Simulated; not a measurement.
Read the following structure.

```yaml
crystal:
  lattice:
    - [5.79042, 0.00000, 0.00000]
    - [-2.89521, 5.01465, 0.00000]
    - [0.00000, 0.00000, 10.44112]
  atoms:
    - { symbol: Zr, position: [0.99544, 0.66667, 0.16667] }
    - { symbol: Zr, position: [0.33333, 0.32877, 0.16667] }
    - { symbol: Zr, position: [0.67123, 0.00456, 0.16667] }
    - { symbol: S, position: [0.33333, 0.66667, 0.00144] }
    - { symbol: S, position: [0.33333, 0.66667, 0.33189] }
    - { symbol: Zr, position: [0.66211, 0.00000, 0.50000] }
    - { symbol: Zr, position: [0.00000, 0.66211, 0.50000] }
    - { symbol: Zr, position: [0.33789, 0.33789, 0.50000] }
    - { symbol: S, position: [0.00000, 0.00000, 0.33478] }
    - { symbol: S, position: [0.00000, 0.00000, 0.66522] }
    - { symbol: Zr, position: [0.32877, 0.33333, 0.83333] }
    - { symbol: Zr, position: [0.66667, 0.99544, 0.83333] }
    - { symbol: Zr, position: [0.00456, 0.67123, 0.83333] }
    - { symbol: S, position: [0.66667, 0.33333, 0.66811] }
    - { symbol: S, position: [0.66667, 0.33333, 0.99856] }
```

Give a crystallographic description of this input.

Answer. The stoichiometry is Zr₃S₂. The space group is R32 (No. 155); the lattice is rhombohedral (trigonal R). The cell comprises 3 formula units: 9 Zr, 6 S. Zr is linked to four S at 2.60 to 2.61 Å. The coordination shell of S holds six Zr in a trigonal prismatic arrangement at 2.60 to 2.61 Å. Some metal-metal contacts may not be counted. The bonds build a three-dimensional framework.

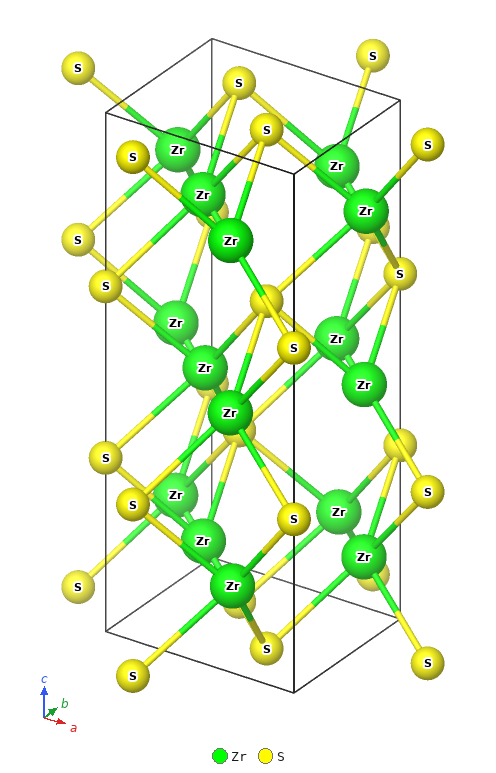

This ball-and-stick model is shown slightly off an axis. The wireframe shows the conventional unit cell. Some atoms of the next cells are drawn as well.

Origin of the cell: a structure listed in the Materials Project. Earlier steps of the study, as a rule a relaxation of our own, may have changed the cell and positions, so they can lie some per cent off the listed ones. It went into a calculation with the program.

Run time: the PBE single point behind this (10 atoms in its input) needed 3.7 min of wall time on 2 threads of Arm Neoverse V1, with a peak memory of 2.8 GiB. Launch command: `dft run input.yaml --threads 2 --pin off --max-ram 5120MiB --backend cpu --events-out ev --progress --plain --runs-dir out`. The host was shared, and the program was a development build.
